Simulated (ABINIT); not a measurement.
# LaC2: phonons q calculation (part 1 of 3)

The run: phonons q calculation of LaC2 (3 atoms in the cell). Method and program: Kohn-Sham DFT of a periodic cell, LDA, JTH PAW LDA v2.0, no spin polarisation (ABINIT 10.8.3).

The structure derives from an entry of the Crystallography Open Database.

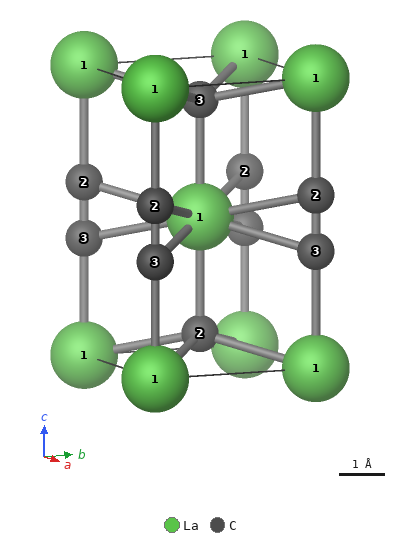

Figure 1. The structure (ball-and-stick view of the cell 2 times as large as that of the calculation, set on its symmetry axes, seen slightly off an axis; atoms are numbered from 1 in the order of the input). An atom can appear more than once, as a periodic image. Near neighbours in the periodic cell (some may lie outside the picture): La has 10 C at 2.65 to 2.85 Å; C has 1 C at 1.27 Å and 5 La at 2.65 to 2.85 Å.

### Summary

- outcome: converged
- space group (tolerance 0.01 Å): I4/mmm (139)
- electrons treated: 19
- free energy: −1189.6648 eV
- Fermi energy: 4.493 eV
- gap on the k-point mesh: none (metallic)
- pressure: −4.00 GPa
- largest force (length of the vector): 0.826 eV/Å
- hardware: 4 threads of AMD EPYC (Zen 5), 32 GiB of memory available, shared host

### Remarks

Further notes kept with the run: chneut/=0 not allowed with q/=0 => chneut reset to 0 locally; asr/=0 not allowed with q/=0 => asr reset to 0 locally. Points of doubt noted for this run: atoms not at rest; cutoff too low for stress; k mesh coarse for metal response; PAW spheres overlap.

### Input
```
ndtset 3

pp_dirpath "./"
pseudos "La.LDA_PW-JTH.xml, C.LDA_PW-JTH.xml"

acell 8.1359181884 8.1359181884 8.1359181884
rprim
    -0.4568742213     0.4568742213     0.7632377688
     0.4568742213    -0.4568742213     0.7632377688
     0.4568742213     0.4568742213    -0.7632377688
ntypat 2
znucl 57 6
natom 3
typat 1 2 2
xred
            0.0            0.0            0.0
   0.5970000000   0.5970000000            0.0
   0.4030000000   0.4030000000            0.0

ecut 408.170794 eV
pawecutdg 30.0
pawovlp -1

ngkpt 8 8 8
nshiftk 1
shiftk 0.0 0.0 0.0

ixc 7

nband 21
occopt 3
tsmear 0.05 eV

nstep 80

prteig 0
prtebands 0
prtwf 0
prtden 0
prtpot 0

kptopt1 1
tolvrs1 1.0e-11
prtwf1 1
tolwfr1 1.0e-14
nbdbuf1 4
nline1 6

rfphon2 1
rfatpol2 1 3
rfdir2 1 1 1
getwfk2 1
kptopt2 3
nqpt2 1
qpt2 3/4 -1/4 -1/4
tolvrs2 1.0e-9

rfphon3 1
rfatpol3 1 3
rfdir3 1 1 1
getwfk3 1
kptopt3 3
nqpt3 1
qpt3 1/2 -1/2 0.0
tolvrs3 1.0e-9
```

Launch command:
```bash
mpirun --bind-to none -np 4 abinit run.abi > log 2>&1
```

### What the program printed
```
.Version 10.8.3 of ABINIT
 DATASET    1 : space group I4/m m m (#139); Bravais tI (body-center tetrag.)
================================================================================
 Values of the parameters that define the memory need for DATASET  1.
     intxc =       0    ionmov =       0      iscf =      17    lmnmax =      32
     lnmax =       8     mgfft =      30  mpssoang =       4    mqgrid =    3001
     natom =       3  nloc_mem =       2    nspden =       1   nspinor =       1
    nsppol =       1      nsym =      16    n1xccc =       1    ntypat =       2
    occopt =       3   xclevel =       1
       mpw =         971          nfft =       27000          nkpt =          59
Pmy_natom=         1
 PAW method is used; the additional fine FFT grid is defined by:
   mgfftf=        45    nfftf =     91125
================================================================================
================================================================================

 DATASET    2 : space group I4/m m m (#139); Bravais tI (body-center tetrag.)
================================================================================
 Values of the parameters that define the memory need for DATASET  2 (RF).
     intxc =       0      iscf =       7    lmnmax =      32     lnmax =       8
     mgfft =      30  mpssoang =       4    mqgrid =    3001     natom =       3
  nloc_mem =       2    nspden =       1   nspinor =       1    nsppol =       1
      nsym =      16    n1xccc =       1    ntypat =       2    occopt =       3
   xclevel =       1
      nfft =       27000          nkpt =         512
Pmy_natom=         1
================================================================================
================================================================================

 DATASET    3 : space group I4/m m m (#139); Bravais tI (body-center tetrag.)
================================================================================
 Values of the parameters that define the memory need for DATASET  3 (RF).
     intxc =       0      iscf =       7    lmnmax =      32     lnmax =       8
     mgfft =      30  mpssoang =       4    mqgrid =    3001     natom =       3
  nloc_mem =       2    nspden =       1   nspinor =       1    nsppol =       1
      nsym =      16    n1xccc =       1    ntypat =       2    occopt =       3
   xclevel =       1
      nfft =       27000          nkpt =         512
Pmy_natom=         1
================================================================================
================================================================================

--------------------------------------------------------------------------------
------------- Echo of variables that govern the present computation ------------
--------------------------------------------------------------------------------
 -outvars: echo values of preprocessed input variables --------
            acell      8.1359181884E+00  8.1359181884E+00  8.1359181884E+00 Bohr
              amu      1.38905500E+02  1.20110000E+01
             ecut      1.50000000E+01 Hartree
           getwfk1          0
           getwfk2          1
           getwfk3          1
             iscf1         17
             iscf2          7
             iscf3          7
                       outvar_i_n : Printing only first  50 k-points.
              ixc           7
           jdtset        1    2    3
                       outvar_i_n : Printing only first  50 k-points.
           kptopt1          1
           kptopt2          3
           kptopt3          3
         kptrlatt        8    0    0      0    8    0      0    0    8
          kptrlen      5.94734606E+01
            natom           3
            nband1         21
            nband2         21
            nband3         21
           nbdbuf1          4
           nbdbuf2          2
           nbdbuf3          2
           ndtset           3
            ngfft          30      30      30
          ngfftdg          45      45      45
             nkpt1         59
             nkpt2        512
             nkpt3        512
            nline1          6
            nline2          4
            nline3          4
             nqpt1          0
             nqpt2          1
             nqpt3          1
            nstep          80
             nsym          16
           ntypat           2
                       prtocc : prtvol=0, do not print more k-points.
                       prtocc : prtvol=0, do not print more k-points.
                       prtocc : prtvol=0, do not print more k-points.
           occopt           3
        optdriver1          0
        optdriver2          1
        optdriver3          1
        pawecutdg      3.00000000E+01 Hartree
          pawovlp     -1.0000000000E+00
           prtden           0
        prtebands           0
           prteig           0
            prtwf1          1
            prtwf2          0
            prtwf3          0
              qpt1     0.00000000E+00  0.00000000E+00  0.00000000E+00
              qpt2     7.50000000E-01 -2.50000000E-01 -2.50000000E-01
              qpt3     5.00000000E-01 -5.00000000E-01  0.00000000E+00
           rfphon1          0
           rfphon2          1
           rfphon3          1
            rprim     -4.5687422130E-01  4.5687422130E-01  7.6323776880E-01
                       4.5687422130E-01 -4.5687422130E-01  7.6323776880E-01
                       4.5687422130E-01  4.5687422130E-01 -7.6323776880E-01
          spgroup         139
           tolvrs1     1.00000000E-11
           tolvrs2     1.00000000E-09
           tolvrs3     1.00000000E-09
           tolwfr1     1.00000000E-14
           tolwfr2     0.00000000E+00
           tolwfr3     0.00000000E+00
           tsmear      1.83746611E-03 Hartree
            typat      1  2  2
           useylm           1
                       outvars : Printing only first  50 k-points.
           xangst      0.0000000000E+00  0.0000000000E+00  0.0000000000E+00
                       3.1205287954E-16 -3.2359429964E-16  3.9234839972E+00
                       5.8522426442E-18 -1.3643184523E-17  2.6485159981E+00
            xcart      0.0000000000E+00  0.0000000000E+00  0.0000000000E+00
                       5.8969447912E-16 -6.1150460222E-16  7.4143102140E+00
                       1.1059135820E-17 -2.5781882234E-17  5.0049698765E+00
             xred      0.0000000000E+00  0.0000000000E+00  0.0000000000E+00
                       5.9700000000E-01  5.9700000000E-01 -2.9337621028E-18
                       4.0300000000E-01  4.0300000000E-01 -1.9804122737E-18
            znucl       57.00000    6.00000

================================================================================

 chkinp: Checking input parameters for consistency, jdtset=   1.

 chkinp: Checking input parameters for consistency, jdtset=   2.

 chkinp: Checking input parameters for consistency, jdtset=   3.

================================================================================
== DATASET  1 ==================================================================

--- !DatasetInfo
iteration_state: {dtset: 1, }
dimensions: {natom: 3, nkpt: 59, mband: 21, nsppol: 1, nspinor: 1, nspden: 1, mpw: 971, }
cutoff_energies: {ecut:  15.0, pawecutdg:  30.0, }
electrons: {nelect:   1.90000000E+01, charge:   0.00000000E+00, occopt:   3.00000000E+00, tsmear:   1.83746611E-03, }
meta: {optdriver: 0, ionmov: 0, optcell: 0, iscf: 17, paral_kgb: 0, }
...

 Exchange-correlation functional for the present dataset will be:
  LDA: Perdew-Wang 92 LSD fit to Ceperley-Alder data - ixc=7
  J.P.Perdew and Y.Wang, PRB 45, 13244 (1992)

 Real(R)+Recip(G) space primitive vectors, cartesian coordinates (Bohr,Bohr^-1):
 R(1)= -3.7170913  3.7170913  6.2096400  G(1)=  0.0000000  0.1345138  0.0805200
 R(2)=  3.7170913 -3.7170913  6.2096400  G(2)=  0.1345138  0.0000000  0.0805200
 R(3)=  3.7170913  3.7170913 -6.2096400  G(3)=  0.1345138  0.1345138  0.0000000
 Unit cell volume ucvol=  3.4318861E+02 bohr^3
 Angles (23,13,12)=  1.25628820E+02  1.25628820E+02  8.04990602E+01 degrees

 Coarse grid specifications (used for wave-functions):

 getcut: wavevector=  0.0000  0.0000  0.0000  ngfft=  30  30  30
         ecut(hartree)=     15.000   => boxcut(ratio)=   2.11630

 Fine grid specifications (used for densities):

 getcut: wavevector=  0.0000  0.0000  0.0000  ngfft=  45  45  45
         ecut(hartree)=     30.000   => boxcut(ratio)=   2.19373

--- Pseudopotential description ------------------------------------------------
- pspini: atom type   1  psp file is ./La.LDA_PW-JTH.xml
 Pseudopotential format is: paw10
 basis_size (lnmax)=  8 (lmn_size= 32), orbitals=   0   0   1   1   2   2   3   3
 Spheres core radius: rc_sph= 2.51647158
 Shapefunction is SIN type: shapef(r)=[sin(pi*r/rshp)/(pi*r/rshp)]**2
 Radius for shape functions =  1.95079210
 Compensation charge density is not taken into account in XC energy/potential

- pspini: atom type   2  psp file is ./C.LDA_PW-JTH.xml
 Pseudopotential format is: paw10
 basis_size (lnmax)=  4 (lmn_size=  8), orbitals=   0   0   1   1
 Spheres core radius: rc_sph= 1.50736703
 Shapefunction is SIN type: shapef(r)=[sin(pi*r/rshp)/(pi*r/rshp)]**2
 Radius for shape functions =  1.30052589
 Compensation charge density is not taken into account in XC energy/potential

   1.38061204E+03                                ecore*ucvol(ha*bohr**3)
--------------------------------------------------------------------------------

================================================================================

--- !BeginCycle
iteration_state: {dtset: 1, }
solver: {iscf: 17, nstep: 80, nline: 6, wfoptalg: 10, }
tolerances: {tolwfr: 1.00E-14, tolvrs: 1.00E-11, }
...

     iter   Etot(hartree)      deltaE(h)  residm     nres2
 ETOT  1  -43.643695751707    -4.364E+01 6.396E-01 2.100E+01
 ETOT  2  -43.723243656920    -7.955E-02 7.626E-04 2.240E+00
 ETOT  3  -43.719544827165     3.699E-03 3.834E-03 2.268E-01
 ETOT  4  -43.719362785664     1.820E-04 2.050E-05 3.744E-03
 ETOT  5  -43.719373060137    -1.027E-05 1.889E-07 6.111E-04
 ETOT  6  -43.719373286681    -2.265E-07 7.744E-08 3.615E-05
 ETOT  7  -43.719373218406     6.828E-08 9.702E-09 1.839E-06
 ETOT  8  -43.719373224285    -5.880E-09 1.985E-09 1.764E-07
 ETOT  9  -43.719373224209     7.592E-11 1.578E-11 2.236E-08
 ETOT 10  -43.719373224220    -1.047E-11 1.586E-12 1.899E-09
 ETOT 11  -43.719373224216     4.164E-12 1.003E-12 8.594E-11
 ETOT 12  -43.719373224216    -3.553E-13 1.118E-14 5.006E-12
 ETOT 13  -43.719373224216     1.066E-13 9.997E-15 3.360E-13

 At SCF step   13  max residual=  1.00E-14 < tolwfr=  1.00E-14 AND nres2   =  3.36E-13 < tolvrs=  1.00E-11 =>converged.

 Cartesian components of stress tensor (hartree/bohr^3)
  sigma(1 1)=  1.62561876E-04  sigma(3 2)=  0.00000000E+00
  sigma(2 2)=  1.62561876E-04  sigma(3 1)=  0.00000000E+00
  sigma(3 3)=  8.28528744E-05  sigma(2 1)=  0.00000000E+00

--- !ResultsGS
iteration_state: {dtset: 1, }
comment   : Summary of ground state results
lattice_vectors:
- [ -3.7170913,   3.7170913,   6.2096400, ]
- [  3.7170913,  -3.7170913,   6.2096400, ]
- [  3.7170913,   3.7170913,  -6.2096400, ]
lattice_lengths: [   8.13592,    8.13592,    8.13592, ]
lattice_angles: [125.629, 125.629,  80.499, ] # degrees, (23, 13, 12)
lattice_volume:   3.4318861E+02
convergence: {deltae:  1.066E-13, res2:  3.360E-13, residm:  9.997E-15, diffor: null, }
etotal    :  -4.37193732E+01
entropy   :   0.00000000E+00
fermie    :   1.65121254E-01
cartesian_stress_tensor: # hartree/bohr^3
- [  1.62561876E-04,   0.00000000E+00,   0.00000000E+00, ]
- [  0.00000000E+00,   1.62561876E-04,   0.00000000E+00, ]
- [  0.00000000E+00,   0.00000000E+00,   8.28528744E-05, ]
pressure_GPa:  -4.0010E+00
xred      :
- [  0.0000E+00,   0.0000E+00,   0.0000E+00, La]
- [  5.9700E-01,   5.9700E-01,  -2.9338E-18,  C]
- [  4.0300E-01,   4.0300E-01,  -1.9804E-18,  C]
cartesian_forces: # hartree/bohr
- [ -5.78241159E-19,  -0.00000000E+00,  -0.00000000E+00, ]
- [  5.05104837E-19,  -6.51377480E-19,   1.60671539E-02, ]
- [  7.31363215E-20,   6.51377480E-19,  -1.60671539E-02, ]
force_length_stats: {min:   5.78241159E-19, max:   1.60671539E-02, mean:   1.07114359E-02, }
...

 Integrated electronic density in atomic spheres:
 ------------------------------------------------
 Atom  Sphere_radius  Integrated_density
    1        2.51647          7.90266731
    2        1.50737          2.57315468
    3        1.50737          2.57315468

================================================================================

 ----iterations are completed or convergence reached----
```
